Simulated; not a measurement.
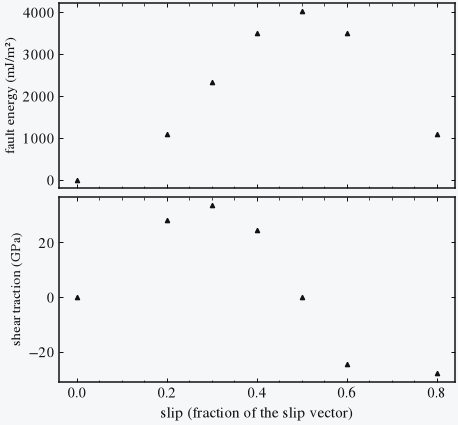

Plotted: fault energy and shear traction against slip for TiAl₃, space group I4/mmm (No. 139).

The given structure:
```yaml
crystal:
  lattice:
    - [-3.84535, 0.00000, 0.00000]
    - [0.00000, -3.84535, 0.00000]
    - [0.00000, 0.00000, 17.24562]
  atoms:
    - { symbol: Ti, position: [0.00000, 0.00000, 0.43750] }
    - { symbol: Ti, position: [0.50000, 0.50000, 0.18750] }
    - { symbol: Ti, position: [0.00000, 0.00000, 0.93750] }
    - { symbol: Ti, position: [0.50000, 0.50000, 0.68750] }
    - { symbol: Al, position: [0.50000, 0.50000, 0.43750] }
    - { symbol: Al, position: [0.00000, 0.00000, 0.18750] }
    - { symbol: Al, position: [0.50000, 0.50000, 0.93750] }
    - { symbol: Al, position: [0.00000, 0.00000, 0.68750] }
    - { symbol: Al, position: [0.50000, 0.00000, 0.31250] }
    - { symbol: Al, position: [0.00000, 0.50000, 0.06250] }
    - { symbol: Al, position: [0.50000, 0.00000, 0.81250] }
    - { symbol: Al, position: [0.00000, 0.50000, 0.56250] }
    - { symbol: Al, position: [0.00000, 0.50000, 0.31250] }
    - { symbol: Al, position: [0.50000, 0.00000, 0.06250] }
    - { symbol: Al, position: [0.00000, 0.50000, 0.81250] }
    - { symbol: Al, position: [0.50000, 0.00000, 0.56250] }
```

How it was computed, with an electronic-structure code: rigid slide of a crystal across a plane by tilting cell vector c, one fault a cell, unrelaxed, by plane-wave density functional theory with PAW datasets, free energies less that of the undisturbed cell; scalar-relativistic. Level: PBE, no spin polarisation.

| setting | value |
| --- | --- |
| wave cutoff | 420 eV |
| k mesh | 12×12×3 |
| occupations | Gaussian |
| smearing width | 0.15 eV |
| k shift | (0, 0, 0) (mesh steps) |
| start | relaxed |
| height of the cut | 0 (fraction of cell vector c) |
| slip vector | (1, 0) (multiples of cell vectors a and b) |

The points at slip 0.6 and 0.8 follow from computed ones by symmetry.

The point at slip 0.1 is left out of the plot. What does the calculation give there?

```json
{"slip (fraction of the slip vector)": "0.1", "fault energy (mJ/m²)": "275.0", "shear traction (GPa)": "14.39"}
```

Cost: 6 of the runs behind this (PBE single point; inputs of 16 atoms) took 47 s to 1.9 min of wall time each (median 89 s), on 2 threads of Intel Xeon Platinum 8259CL (Skylake/Cascade Lake). Launch command: `dft run input.yaml --threads 2 --pin off --max-ram 5120MiB --backend cpu --events-out ev --progress --plain --runs-dir out`. The hosts were shared, so the times are rough. The program was a development build.
